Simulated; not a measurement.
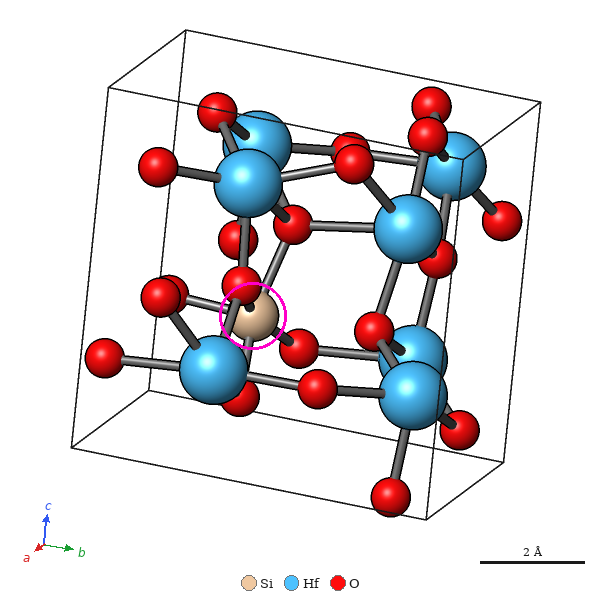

Drawn in the ball-and-stick manner and seen slightly off an axis. Lines trace the edges of the supercell. The host is HfO2, in a cell of 24 sites, and the cell is neutral. A ring marks the defect's site.

Q: Spot the defect.

A: Silicon on a hafnium site (a substitutional impurity). It is bonded to five O at about 1.7 to 1.9 Å. Some metal-metal contacts may not be counted.

The atoms were relaxed in the host's cell with DFT PBEsol, scalar-relativistic, plane waves, PAW.

Time and hardware: the PBEsol relaxation behind this (24 atoms in its input) needed 52 s (wall time) on 8 threads of Arm Neoverse V1, with a peak memory of 1.2 GiB. The machine was shared, and the program was a development build.
